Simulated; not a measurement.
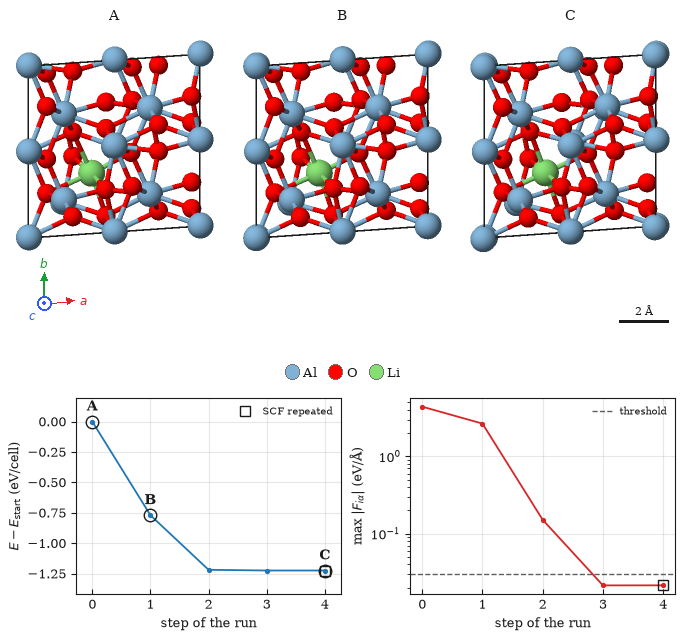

Frames of a relaxation of a defect cell of composition LiAl16O24, marked on the history of the run. A ball-and-stick model of the cell of the calculation (origin shifted), seen along the c axis.

Atoms near the defect were shaken at random by about 0.05 Å in each direction, so part of the fall in energy undoes that.

Method: DFT PBE, scalar-relativistic, plane waves, PAW. Settings: plane-wave cutoff 420 eV; k-point mesh 2 × 2 × 2; occupations gaussian; smearing width 0.02 eV; mesh shifted by (0.5, 0.5, 0.5); collinear spin; atoms relaxed in a fixed cell; force threshold 0.03 eV/Å; at most 40 steps.

Describe the path.

Answer. The atom that moves furthest is an Al atom (0.23 Å along [2 2 1]). Largest moves by element: Al 0.23 Å, O 0.17 Å, Li 0.15 Å. The cell doesn't change. Near-neighbour distances that change, for instance: Li–O 2.134 → 1.958 Å, Al–Li 2.000 → 2.170 Å, Al–O 2.033 → 1.883 Å, Al–O 2.054 → 1.933 Å. Bond angles that change, for instance: O–Al–O 162.3° → 173.9°, Al–O–Al 138.9° → 129.5°, O–Li–O 170.8° → 179.9°. After 3 accepted moves (4 points after the start) the energy has fallen by 1.224 eV per cell of the calculation. The largest force component goes from 4.4 to 0.021 eV/Å. 1 step only repeated the SCF at the same geometry. The run took 45 s on 8 threads of Arm Neoverse V2 (shared host), peak memory 1.9 GiB. From step 0 to 1: an Al atom moves most (0.09 Å), energy −0.770 eV per cell of the calculation. From step 1 to 4: an Al atom moves most (0.14 Å), energy −0.454 eV per cell of the calculation.

Limits of the set-up: the k-point mesh may be coarse for a cell with partly filled bands; the periodic images lie only 7.1 Å apart, so the values are limited by the cell's size.
